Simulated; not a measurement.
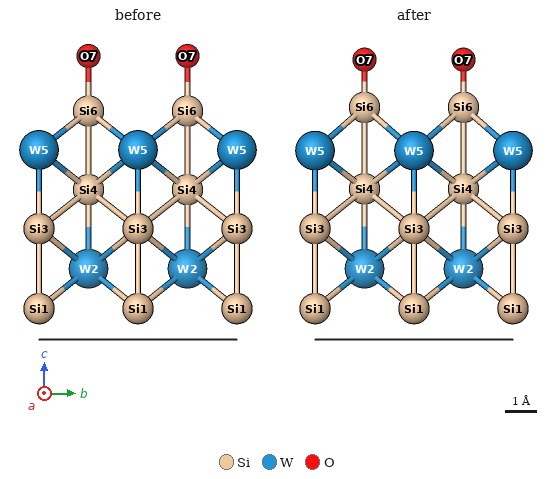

The structure of a slab of composition Si₄W₂O (cut from the I4/mmm phase) before (left) and after (right) a constrained relaxation, at one scale.

The picture is a ball-and-stick view of the 2 × 2 repeat of the cell, outlined in the plane, without the vacuum, seen along the a axis.

Case: O put at a top Si site. The slab is the (0 0 1) face of Si2W with O on it. 3 atoms are held fixed.

Theory: DFT PBEsol, scalar-relativistic, plane waves, PAW. (plane-wave cutoff 420 eV; k-point mesh 9 × 9 × 1; occupations gaussian; smearing width 0.1 eV; no spin polarisation; dipole correction; atoms relaxed in a fixed cell; force threshold 0.03 eV/Å; at most 70 steps)

Q: Describe what moved and what it gained.

A: The atom that moves furthest is Si6 (0.12 Å along the normal (+c)). By element the largest moves are Si 0.12 Å, O 0.12 Å, W 0.02 Å. The lattice vectors keep their values. Near-neighbour distances that change, for instance: Si6–O7 1.780 → 1.543 Å, Si4–Si6 2.543 → 2.638 Å, W5–Si6 2.590 → 2.662 Å, W2–Si4 2.557 → 2.582 Å. Among the angles between lasting bonds that change: W5–Si6–W5 121.9° → 116.5°, W5–Si6–O7 119.0° → 121.7°, Si4–Si6–W5 61.0° → 58.3°. Over 4 accepted moves (5 points after the start) the energy falls by 0.837 eV per cell of the calculation. Largest force component left free by the constraints: 5.9 eV/Å at the start, 0.012 eV/Å at the end. The line search rejected the trial step at point 2 of the run, counted from 0.

Limits of the set-up: the periodic images lie only 3.2 Å apart, so the values are limited by the cell's size.

Timing: the PBEsol relaxation behind this (7 atoms in its input) needed 66 s of wall time on one thread of Intel Xeon Platinum 8488C (Sapphire Rapids), with a peak memory of 0.54 GiB. Launch command: `dft run input.yaml --threads 1 --pin off --max-ram 2560MiB --backend cpu --events-out ev --progress --plain --runs-dir out`. The host was shared, and the program was a development build.
